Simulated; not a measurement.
**Ta: single-point calculation**

- system: Ta (I4/mmm, 1 atom in the cell)
- method: DFT, PBE, plane waves, PAW, no spin polarisation

The structure derives from an entry of the Crystallography Open Database. Some settings of this run were made unusual or wrong on purpose.

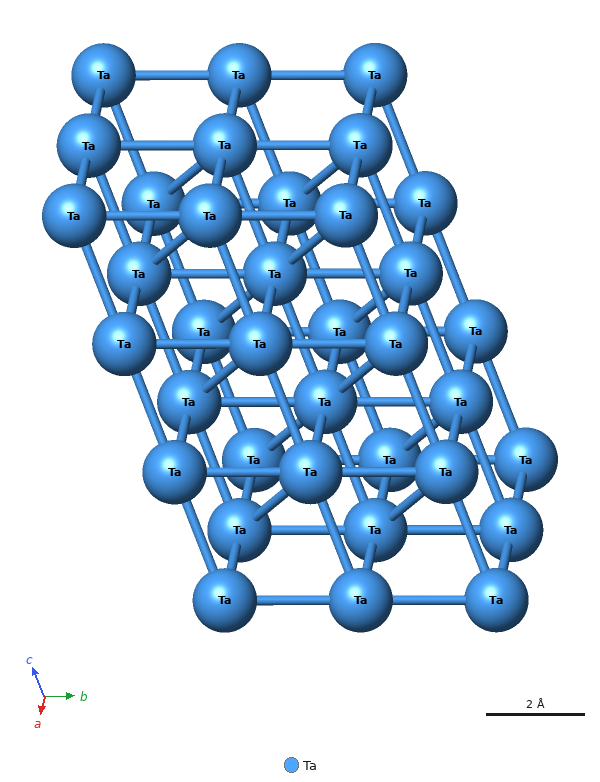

Figure 1. The structure (ball-and-stick view of the cell of the calculation, repeated 2 × 2 × 3, seen at an oblique angle). An atom can appear more than once, as a periodic image.

### Input file
```yaml
crystal:
  lattice:
    - [-1.5930190273, 1.5930190273, 1.7257706129]
    - [1.5930190273, -1.5930190273, 1.7257706129]
    - [1.5930190273, 1.5930190273, -1.7257706129]
  atoms:
    - { symbol: Ta, position: [0.0, 0.0, 0.0] }
basis:
  ecutwfc: 420
kpoints:
  mp_grid: { grid: [26, 26, 26] }
hamiltonian:
  xc: pbe
scf:
  occupations: { method: gaussian, width: 0.15 }
  mixing: { algorithm: anderson, beta: 0.001, ndim: 1 }
  max_iter: 50
output:
  forces: true
  eigenvalues: true
  stress: true
```

Run on 2 threads of Intel Xeon @ 2.50GHz (Skylake/Cascade Lake), 189 GiB of memory available, shared host.

Launched with:
```bash
dft run input.yaml --threads 2 --pin off --max-ram 5120MiB --backend cpu --events-out ev --progress --plain --runs-dir out
```

### What the program printed
```
Engine: dft, x86_64-unknown-linux-gnu
Pseudopotentials: kind: paw
Pseudopotential: Ta, paw, valence charge 13, recommended cutoff 420 eV (normal), Ta.paw
Functional definition: PBE
  parameter kappa = 0.804
  parameter beta = 0.06672455060314922
  exchange = pbe_x(kappa = kappa, mu = beta*pi^2/3)
  correlation = pbe_c(beta = beta)
Crystal: 1 atoms, lattice volume = 17.518 Å³
Basis set: ecut = 420 eV, 337 PW (Γ), exchange–correlation on 40×40×40 points (8 copies of the dense FFT grid, shifted against one another)
Bands: 11, of which v1, the nominal top of the filled ones, is band 7 counted from 1 (6 counted from 0)
Symmetry: 16 space group operations
Space group: I4/mmm (ITA 139), of the structure as read, at distance tolerance 2.6e-5 Å
k-points: 1330 of 17576
Non-local potential: Ta, projectors of the file, l = 0: 3, l = 1: 2, l = 2: 2, l = 3: 1
PAW form: soft (Blöchl's): semilocal exchange-correlation on the pseudo side does not see the compensation charge
PAW one-centre angular grid: Ta, 590 points (default); XC on 64 Gauss nodes
Initial density: superposition of atomic densities (neutral atoms: chi_scale 0, normalization atom), corrected by the library's trained network
Initial wavefunctions: pseudopotential atomic-orbital guess
Functional: x = pbe(κ = 0.804, μ = 0.2195149727645171), c = pbe(β = 0.06672455060314922)
SCF iter   1: F=—  HF=-9932.209539 eV  |F-HF|=—  |Δ(HF+E_count)|=         —  Δρ=2.35e-3  dr2=3.22e-4  ethr=1.77e-3  ⟨swp⟩=5.1  Hψ=80070  notcnv=0
preconditioner: auto → none  [metal: Δε(μ)=0.005 eV  Ē_g=8.536 eV  σ=0.150 eV  W_gap=0.02  n_scr=0 (ndim 1)  ℏωp=19.8 eV  f_vac=0.000  D(μ)=1.28/eV (n_scr^D=12)]
SCF iter   2: F=—  HF=-9932.209270 eV  |F-HF|=—  |Δ(HF+E_count)|=   2.69e-4  Δρ=2.26e-3  dr2=3.07e-4  ethr=2.48e-6  ⟨swp⟩=2.3  Hψ=31853  notcnv=0
SCF iter   3: F=—  HF=-9932.209270 eV  |F-HF|=—  |Δ(HF+E_count)|=   3.81e-7  Δρ=2.26e-3  dr2=3.05e-4  ethr=2.36e-6  ⟨swp⟩=1.0  Hψ=14350  notcnv=0
SCF iter   4: F=—  HF=-9932.209270 eV  |F-HF|=—  |Δ(HF+E_count)|=   1.30e-7  Δρ=2.26e-3  dr2=3.04e-4  ethr=2.34e-6  ⟨swp⟩=1.0  Hψ=14350  notcnv=0
SCF iter   5: F=—  HF=-9932.209270 eV  |F-HF|=—  |Δ(HF+E_count)|=   7.42e-8  Δρ=2.25e-3  dr2=3.03e-4  ethr=2.34e-6  ⟨swp⟩=1.0  Hψ=14350  notcnv=0
SCF iter   6: F=—  HF=-9932.209270 eV  |F-HF|=—  |Δ(HF+E_count)|=   5.50e-8  Δρ=2.25e-3  dr2=3.03e-4  ethr=2.33e-6  ⟨swp⟩=1.0  Hψ=14350  notcnv=0
SCF iter   7: F=—  HF=-9932.209271 eV  |F-HF|=—  |Δ(HF+E_count)|=   1.94e-8  Δρ=2.25e-3  dr2=3.02e-4  ethr=2.33e-6  ⟨swp⟩=1.0  Hψ=14350  notcnv=0
SCF iter   8: F=—  HF=-9932.209271 eV  |F-HF|=—  |Δ(HF+E_count)|=   3.15e-8  Δρ=2.25e-3  dr2=3.01e-4  ethr=2.32e-6  ⟨swp⟩=1.0  Hψ=14350  notcnv=0
SCF iter   9: F=—  HF=-9932.209271 eV  |F-HF|=—  |Δ(HF+E_count)|=   1.50e-8  Δρ=2.24e-3  dr2=3.00e-4  ethr=2.31e-6  ⟨swp⟩=1.0  Hψ=14350  notcnv=0
SCF iter  10: F=—  HF=-9932.209271 eV  |F-HF|=—  |Δ(HF+E_count)|=   4.67e-9  Δρ=2.24e-3  dr2=2.99e-4  ethr=2.31e-6  ⟨swp⟩=1.0  Hψ=14350  notcnv=0
SCF iter  11: F=—  HF=-9932.209271 eV  |F-HF|=—  |Δ(HF+E_count)|=   4.56e-9  Δρ=2.24e-3  dr2=2.99e-4  ethr=2.30e-6  ⟨swp⟩=1.0  Hψ=14350  notcnv=0
SCF iter  12: F=—  HF=-9932.209271 eV  |F-HF|=—  |Δ(HF+E_count)|=   1.66e-8  Δρ=2.24e-3  dr2=2.98e-4  ethr=2.30e-6  ⟨swp⟩=1.0  Hψ=14350  notcnv=0
SCF iter  13: F=—  HF=-9932.209271 eV  |F-HF|=—  |Δ(HF+E_count)|=  4.73e-11  Δρ=2.23e-3  dr2=2.97e-4  ethr=2.29e-6  ⟨swp⟩=1.0  Hψ=14350  notcnv=0
SCF iter  14: F=—  HF=-9932.209271 eV  |F-HF|=—  |Δ(HF+E_count)|=   2.81e-8  Δρ=2.23e-3  dr2=2.96e-4  ethr=2.28e-6  ⟨swp⟩=1.0  Hψ=14350  notcnv=0
SCF iter  15: F=—  HF=-9932.209270 eV  |F-HF|=—  |Δ(HF+E_count)|=   7.67e-8  Δρ=2.23e-3  dr2=2.95e-4  ethr=2.28e-6  ⟨swp⟩=1.0  Hψ=14350  notcnv=0
SCF iter  16: F=—  HF=-9932.209270 eV  |F-HF|=—  |Δ(HF+E_count)|=  6.77e-10  Δρ=2.23e-3  dr2=2.95e-4  ethr=2.27e-6  ⟨swp⟩=1.0  Hψ=14350  notcnv=0
SCF iter  17: F=—  HF=-9932.209270 eV  |F-HF|=—  |Δ(HF+E_count)|=   3.26e-8  Δρ=2.22e-3  dr2=2.94e-4  ethr=2.27e-6  ⟨swp⟩=1.0  Hψ=14350  notcnv=0
SCF iter  18: F=—  HF=-9932.209270 eV  |F-HF|=—  |Δ(HF+E_count)|=   4.16e-8  Δρ=2.22e-3  dr2=2.93e-4  ethr=2.26e-6  ⟨swp⟩=1.0  Hψ=14350  notcnv=0
SCF iter  19: F=—  HF=-9932.209270 eV  |F-HF|=—  |Δ(HF+E_count)|=   2.70e-8  Δρ=2.22e-3  dr2=2.92e-4  ethr=2.25e-6  ⟨swp⟩=1.0  Hψ=14350  notcnv=0
SCF iter  20: F=—  HF=-9932.209270 eV  |F-HF|=—  |Δ(HF+E_count)|=   4.35e-8  Δρ=2.22e-3  dr2=2.92e-4  ethr=2.25e-6  ⟨swp⟩=1.0  Hψ=14350  notcnv=0
SCF iter  21: F=—  HF=-9932.209270 eV  |F-HF|=—  |Δ(HF+E_count)|=   5.69e-9  Δρ=2.21e-3  dr2=2.91e-4  ethr=2.24e-6  ⟨swp⟩=1.0  Hψ=14350  notcnv=0
SCF iter  22: F=—  HF=-9932.209273 eV  |F-HF|=—  |Δ(HF+E_count)|=   2.59e-6  Δρ=2.21e-3  dr2=2.90e-4  ethr=2.24e-6  ⟨swp⟩=1.0  Hψ=14350  notcnv=0
SCF iter  23: F=—  HF=-9932.209274 eV  |F-HF|=—  |Δ(HF+E_count)|=   9.85e-7  Δρ=2.21e-3  dr2=2.89e-4  ethr=2.23e-6  ⟨swp⟩=1.0  Hψ=14350  notcnv=0
SCF iter  24: F=—  HF=-9932.209274 eV  |F-HF|=—  |Δ(HF+E_count)|=   7.45e-8  Δρ=2.21e-3  dr2=2.88e-4  ethr=2.22e-6  ⟨swp⟩=1.0  Hψ=14350  notcnv=0
SCF iter  25: F=—  HF=-9932.209274 eV  |F-HF|=—  |Δ(HF+E_count)|=   1.29e-9  Δρ=2.20e-3  dr2=2.88e-4  ethr=2.22e-6  ⟨swp⟩=1.0  Hψ=14350  notcnv=0
SCF iter  26: F=—  HF=-9932.209274 eV  |F-HF|=—  |Δ(HF+E_count)|=   5.91e-8  Δρ=2.20e-3  dr2=2.87e-4  ethr=2.21e-6  ⟨swp⟩=1.0  Hψ=14350  notcnv=0
SCF iter  27: F=—  HF=-9932.209274 eV  |F-HF|=—  |Δ(HF+E_count)|=  5.42e-10  Δρ=2.20e-3  dr2=2.86e-4  ethr=2.21e-6  ⟨swp⟩=1.0  Hψ=14350  notcnv=0
SCF iter  28: F=—  HF=-9932.209274 eV  |F-HF|=—  |Δ(HF+E_count)|=   5.54e-8  Δρ=2.20e-3  dr2=2.85e-4  ethr=2.20e-6  ⟨swp⟩=1.0  Hψ=14350  notcnv=0
SCF iter  29: F=—  HF=-9932.209274 eV  |F-HF|=—  |Δ(HF+E_count)|=   6.35e-8  Δρ=2.19e-3  dr2=2.85e-4  ethr=2.20e-6  ⟨swp⟩=1.0  Hψ=14350  notcnv=0
SCF iter  30: F=—  HF=-9932.209274 eV  |F-HF|=—  |Δ(HF+E_count)|=   3.62e-9  Δρ=2.19e-3  dr2=2.84e-4  ethr=2.19e-6  ⟨swp⟩=1.0  Hψ=14350  notcnv=0
SCF iter  31: F=—  HF=-9932.209277 eV  |F-HF|=—  |Δ(HF+E_count)|=   2.77e-6  Δρ=2.19e-3  dr2=2.83e-4  ethr=2.18e-6  ⟨swp⟩=1.4  Hψ=37486  notcnv=0
Mixer restart at iter 31: flushing history
iteration 31: the SCF's residuals had fallen too slowly under its mixing. It goes on by minimising its free energy, and can end on another state than longer mixing would; under `scf.algorithm: density_mixing` no SCF does so, but by `scf.convergence.dm_fallback`
SCF iter  32: F=—  HF=-9932.209426 eV  |F-HF|=—  |Δ(HF+E_count)|=   1.50e-4  Δρ=3.19e-4  dr2=1.95e-5  ethr=2.18e-6  ⟨swp⟩=2.6  Hψ=121795  notcnv=0
SCF iter  33: F=—  HF=-9932.209416 eV  |F-HF|=—  |Δ(HF+E_count)|=   9.87e-6  Δρ=2.38e-5  dr2=3.59e-8  ethr=7.69e-10  ⟨swp⟩=4.8  Hψ=78082  notcnv=0
SCF iter  34: F=-9932.209416 eV  HF=-9932.209416 eV  |F-HF|=6.73e-11  |Δ(HF+E_count)|=   3.41e-9  Δρ=1.26e-6  dr2=1.30e-10  ethr=2.76e-10  ⟨swp⟩=2.0  Hψ=48550  notcnv=0
SCF iter  35: F=-9932.209416 eV  HF=-9932.209416 eV  |F-HF|=6.00e-11  |Δ(HF+E_count)|=  7.28e-12  Δρ=1.26e-6  dr2=1.31e-10  ethr=1.00e-12  ⟨swp⟩=1.0  Hψ=52037  notcnv=0
SCF 1 converged in 35 iterations: F = -9932.209416 eV  dr2 = 1.31e-10
  greatest PAW one-centre occupation: 1.000 electrons in one spin orbital (limit 2), on the Ta atom at site 0 (counted from 0), in its partial waves of l = 0
```

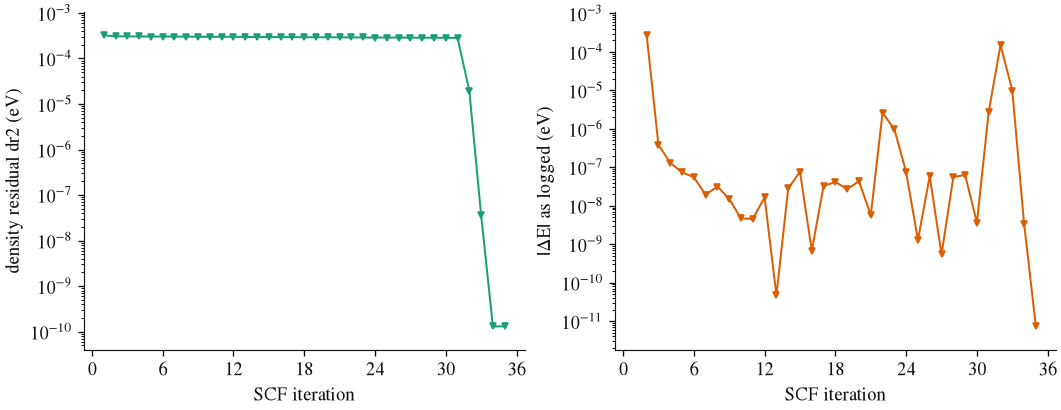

Figure 2. Convergence of the self-consistent field: density residual dr2 and size of the energy change against the SCF iteration. The residual lingers near 3 × 10⁻⁴ from about step 1 to 31 before it falls again.

```
SCF converged after 35 iterations
Free energy (F): -9932.209416 eV
Harris-Foulkes:  -9932.209416 eV  (|F-HF|=6.00e-11)
Internal energy: -9932.195065 eV  (E = F + TS)
E sigma→0 (E₀):  -9932.202241 eV
Entropy (-TS):   -0.014351 eV (-14.351 meV/atom)
Fermi energy:    19.266469 eV
--- Per-component energies (eV) ---
  E_band       = -95.236383
  E_kinetic    = 367.328784
  E_local      = -531.739257  (includes V_loc(G=0)·N_el)
  E_nonlocal   = 15.235022
  E_hartree    = 185.955389
  E_xc         = -218.932594
  E_vxc        = -204.680076  (∫ρ·V_xc dr)
  E_paw        = -8396.883997  (= ΣΔE_a)
  E_vpaw       = -113.291727  (= ΣTr[D̂ρ^β])
  E_aug_tail   = 0.000146  (compensation charges beyond the density's cutoff)
  E_ewald      = -1353.158558
  E_smearing   = -0.014351  (= −TS)
  E_closure    = 0.000000  (closes the sum)
  Σ components = -9932.209416   (vs F -9932.209416, Δ=0.00e0)
--- Forces (eV/Å), atoms counted from 1 ---
  atom   1  Ta    -0.00000000    -0.00000000    -0.00000000
  max |Σ_I F_I| component: 8.28e-30 eV/Å
--- Stress (GPa, compression-positive) ---
       12.709008       0.000000       0.000000
        0.000000      12.709008       0.000000
        0.000000       0.000000       3.579353
  P = ⅓ Tr σ = 9.6658 GPa (96.658 kbar)
--- Band table (eV; the first three rows and the last of 1330) ---
  k-point 0: bands = ["-47.7616", "-13.6799", "-13.6702", "-13.6702", "11.2335", "19.7072", "19.7072", "20.6996", "22.5948", "23.9507", "33.1186"]
  k-point 1: bands = ["-47.7597", "-13.6905", "-13.6870", "-13.6713", "11.3060", "19.6517", "19.7764", "20.6736", "22.6080", "23.8695", "33.2502"]
  k-point 2: bands = ["-47.7539", "-13.7497", "-13.7076", "-13.6744", "11.5200", "19.4929", "19.9832", "20.5844", "22.6487", "23.6717", "33.6368"]
  k-point 1329: bands = ["-47.5373", "-14.7005", "-14.4858", "-14.4858", "15.1381", "15.3998", "26.1069", "26.4381", "26.4381", "26.7815", "28.7873"]
```

### Outcome

| quantity | value |
| --- | --- |
| outcome | converged |
| space group (tolerance 0.01 Å) | I4/mmm (139) |
| electrons treated | 13 |
| free energy | −9932.2094 eV |
| Fermi energy | 19.266 eV |
| gap on the k-point mesh | none (metallic) |
| pressure | 9.67 GPa |
| largest force (length of the vector) | under 0.001 eV/Å |
| wall time | 68 s (CPU time 2.2 min) |
| peak memory | 0.9 GiB |

This input holds a deliberate fault: mixing far too weak (`scf.mixing`). So small a step barely moves the density in each iteration. The program still converged; that alone doesn't make its numbers results for the intended system.
